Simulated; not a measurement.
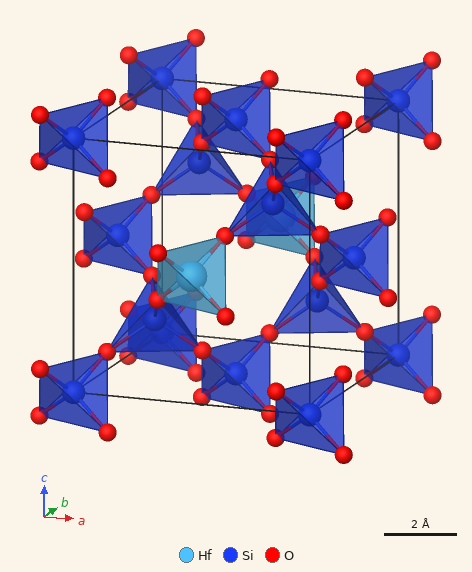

This is the input geometry for a relaxation of a defect cell of composition HfSi7O16. Style: polyhedral. Shown: the cell of the calculation, slightly off an axis.

Level of theory: DFT PBEsol, scalar-relativistic, plane waves, PAW.

Input file:
```yaml
crystal:
  lattice:
    - [4.981749744, 4.981749744, 0.0]
    - [4.981749744, -4.981749744, 0.0]
    - [0.0, 0.0, -7.3354252818]
  atoms:
    - { symbol: Hf, position: [0.5, 0.0, 0.5] }
    - { symbol: Si, position: [0.5, 0.5, 0.0] }
    - { symbol: Si, position: [0.0, 0.5, 0.5] }
    - { symbol: Si, position: [0.0, 0.0, 0.0] }
    - { symbol: Si, position: [0.25, 0.25, 0.25] }
    - { symbol: Si, position: [0.25, 0.75, 0.75] }
    - { symbol: Si, position: [0.75, 0.75, 0.25] }
    - { symbol: Si, position: [0.75, 0.25, 0.75] }
    - { symbol: O, position: [0.1732143199, 0.4232143199, 0.375] }
    - { symbol: O, position: [0.1732143199, 0.9232143199, 0.875] }
    - { symbol: O, position: [0.6732143199, 0.9232143199, 0.375] }
    - { symbol: O, position: [0.6732143199, 0.4232143199, 0.875] }
    - { symbol: O, position: [0.4232143199, 0.3267856801, 0.125] }
    - { symbol: O, position: [0.4232143199, 0.8267856801, 0.625] }
    - { symbol: O, position: [0.9232143199, 0.8267856801, 0.125] }
    - { symbol: O, position: [0.9232143199, 0.3267856801, 0.625] }
    - { symbol: O, position: [0.0767856801, 0.1732143199, 0.125] }
    - { symbol: O, position: [0.0767856801, 0.6732143199, 0.625] }
    - { symbol: O, position: [0.5767856801, 0.6732143199, 0.125] }
    - { symbol: O, position: [0.5767856801, 0.1732143199, 0.625] }
    - { symbol: O, position: [0.3267856801, 0.0767856801, 0.375] }
    - { symbol: O, position: [0.3267856801, 0.5767856801, 0.875] }
    - { symbol: O, position: [0.8267856801, 0.5767856801, 0.375] }
    - { symbol: O, position: [0.8267856801, 0.0767856801, 0.875] }
  host:
    lattice:
      - [-2.490874872, 2.490874872, 3.6677126409]
      - [2.490874872, -2.490874872, 3.6677126409]
      - [2.490874872, 2.490874872, -3.6677126409]
    atoms:
      - { symbol: Si, position: [0.0, 0.0, 0.0] }
      - { symbol: Si, position: [0.75, 0.25, 0.5] }
      - { symbol: O, position: [0.375, 0.2214286398, 0.3464286398] }
      - { symbol: O, position: [0.9714286398, 0.625, 0.8464286398] }
      - { symbol: O, position: [0.7785713602, 0.125, 0.1535713602] }
      - { symbol: O, position: [0.875, 0.0285713602, 0.6535713602] }
basis:
  ecutwfc: 420
  xc_grid: 2
kpoints:
  mp_grid: { grid: [2, 2, 2], shift: [0.5, 0.5, 0.5] }
hamiltonian:
  xc: pbesol
scf:
  occupations: { method: gaussian, width: 0.02 }
output:
  forces: true
  stress: false
  eigenvalues: true
  charged_corrections: { defect_position: [0.5, 0.0, 0.5] }
  write_density: true
  write_potential: true
  elf: true
  volumetric_format: npy
relax:
  adjacent_minimum: "off"
  f_tol: 0.03
  max_steps: 40
```

Run as
```bash
dft run input.yaml --threads 8 --pin off --max-ram 16384MiB --backend cpu --events-out ev --progress --plain --runs-dir out
```

Question: Predict the outcome.

Answer: The largest moves, 0.40 Å, are those of O11, O14, O20 and O21. O21 goes along [−2 −1 −1]. Largest moves by element: O 0.40 Å, Si 0.18 Å. Hf stays in place. The cell doesn't change. Near-neighbour distances that change, for instance: Hf1–O11 1.619 → 1.926 Å, Si3–O16 1.619 → 1.611 Å, Si2–O12 1.619 → 1.627 Å. Among the angles between lasting bonds that change: Hf1–O21–Si5 145.5° → 129.3°, Si2–O13–Si5 145.5° → 138.5°, Si2–O12–Si8 145.5° → 138.8°. Over 5 geometry steps the energy falls by 9.212 eV per cell of the calculation. The largest force component goes from 15 to 0.0057 eV/Å. The run took 7.8 s on 8 threads of Arm Neoverse V2 (shared host), peak memory 0.56 GiB.

Step by step:

```
step  E − E(0), meV/atom  largest force component, eV/Å
   0                0.00                        14.5489
   1             -338.52                         2.3649
   2             -378.62                         0.7548
   3             -383.38                         0.1934
   4             -383.82                         0.0638
   5             -383.84                         0.0057
```

After the run, drawn alike:

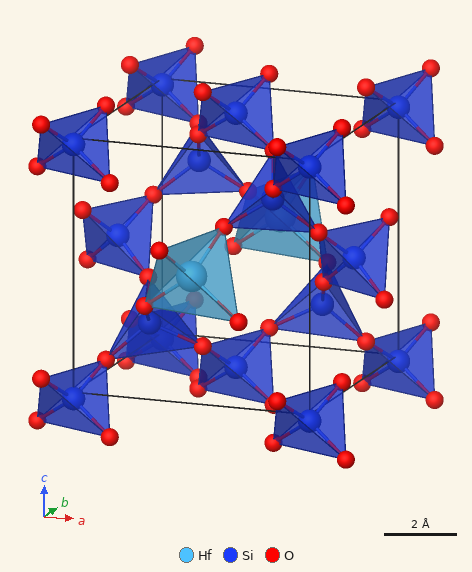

Limits of the set-up: the periodic images lie only 7.0 Å apart, so the values are limited by the cell's size.
